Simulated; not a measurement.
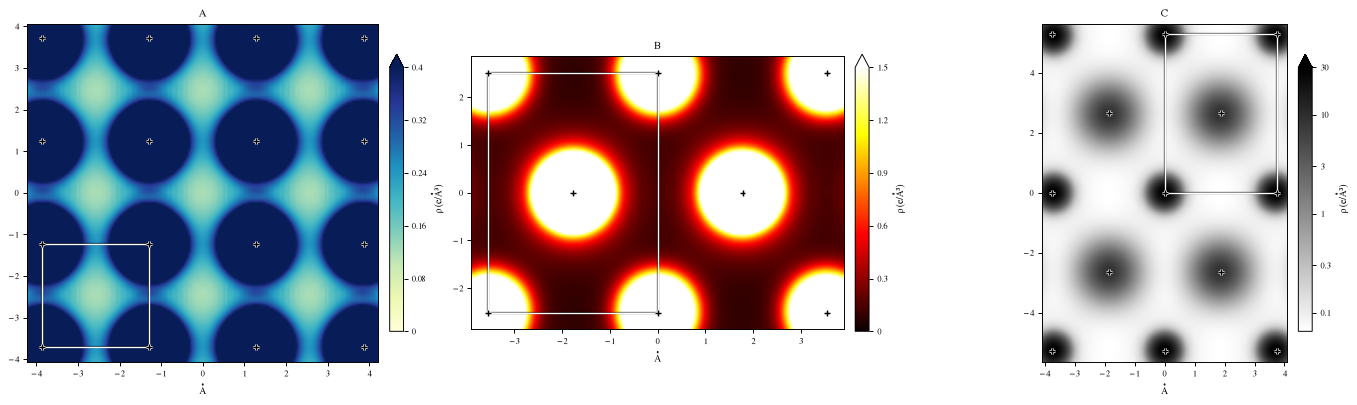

The valence electron density of 3 systems, each on a plane through atoms (crosses mark nuclei in the plane).

Method: DFT PBEsol, scalar-relativistic, plane waves, PAW.

System 1: Cu, the (010) plane of the conventional cell. Space group Cmcm; a structure from a database of computed crystals, not necessarily the ambient phase; changed on purpose from its base cell (strain +0.0600 x Voigt [1, 1, 0, 0, 0, 0], atoms carried along); computed pressure about −13 GPa in this cell; computed without spin polarisation.

System 2: MgTl, the (11̄0) plane of the conventional cell. Space group Pm-3m; changed on purpose from its base cell (volume × 1.10); computed pressure about −3 GPa in this cell; computed without spin polarisation.

System 3: YHg, the (011̄) plane of the conventional cell. Space group Pm-3m; changed on purpose from its base cell (volume × 0.91); computed pressure about 9 GPa in this cell; computed without spin polarisation.

```
Y Hg
1.0
     3.55248    0.00000    0.00000
     0.00000    3.55248    0.00000
     0.00000    0.00000    3.55248
Y Hg
1 1
Direct
  0.50000 0.50000 0.50000
  0.00000 0.00000 0.00000
```

Question: Which map belongs to which system?

Answer: Panel A is system 1, Cu: the plane holds Cu. Cu–Cu (2.48 Å): ρ at the midpoint is about 0.31 e/Å³. Panel B is system 3, YHg: the plane holds Y and Hg. Y–Hg (3.08 Å): ρ is about 0.2 e/Å³ halfway. Panel C is system 2, MgTl: the plane holds Mg and Tl. Mg–Tl (3.24 Å): the density is about 0.13 e/Å³ at the midpoint, with its minimum of 0.09 e/Å³ about 1.2 Å from Mg.

Time and hardware: 3 timed runs behind this (PBEsol single point; inputs of 2 atoms) needed 4.8 to 48 s of wall time each, on one thread of Arm Neoverse V1 or Arm Neoverse V2. Launch command: `dft run input.yaml --threads 1 --pin off --max-ram 2560MiB --backend cpu --events-out ev --progress --plain --runs-dir out`. The hosts were shared with other jobs. The program was a development build.
